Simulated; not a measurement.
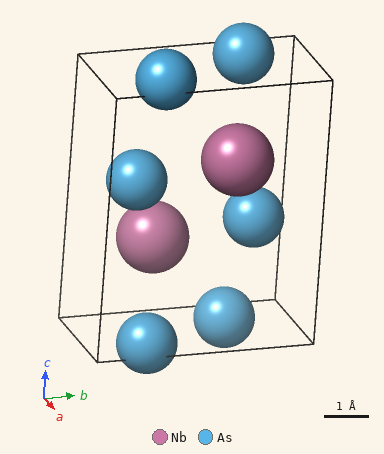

Structure drawing (spheres-only), viewed slightly off an axis. Lines trace the edges of the cell (the run's own, in a reduced setting).

```xyz
6
Lattice="0.0000 -3.4107 0.0000 -4.7174 -1.7054 -0.0003 -0.8538 -1.7054 -6.8546" Properties=species:S:1:pos:R:3 pbc="T T T"
Nb   -3.5085   -5.0535   -4.7698
Nb   -2.0627   -1.6428   -2.0851
As   -4.3465   -3.3482   -6.6594
As   -1.2247   -3.3482   -0.1955
As   -1.4781   -3.3482   -4.1593
As   -4.0931   -3.3482   -2.6956
```

Results below were computed with DFT PBE, scalar-relativistic, plane waves, PAW; the settings were a 420 eV plane-wave basis, k-points about 0.17 Å⁻¹ apart, Gaussian smearing of 0.1 eV, no spin polarisation.

### What are the atomic charges by Bader's partition?

Nb +1.16 e; As -0.73 to -0.43 e.

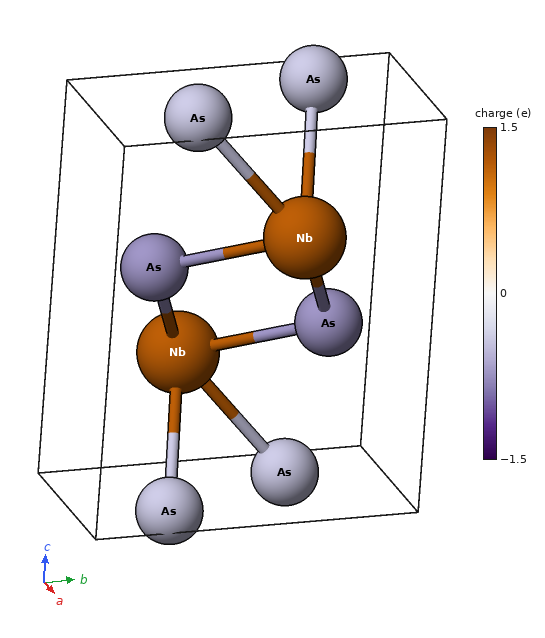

The atoms coloured by those charges.

The cell started as a structure as deposited in the Crystallography Open Database. Earlier steps of the study may have refined or changed the cell and positions. An electronic-structure calculation with the program was run on it.

Run time: a run of the PBE single point behind this (6 atoms in its input) took 8 min (wall time) on one thread of AMD EPYC (Zen 3), with a peak memory of 1.7 GiB. The command was `dft run input.yaml --threads 1 --pin off --max-ram 2560MiB --backend cpu --events-out ev --progress --plain --runs-dir out`. The host was shared, and the program was a development build.
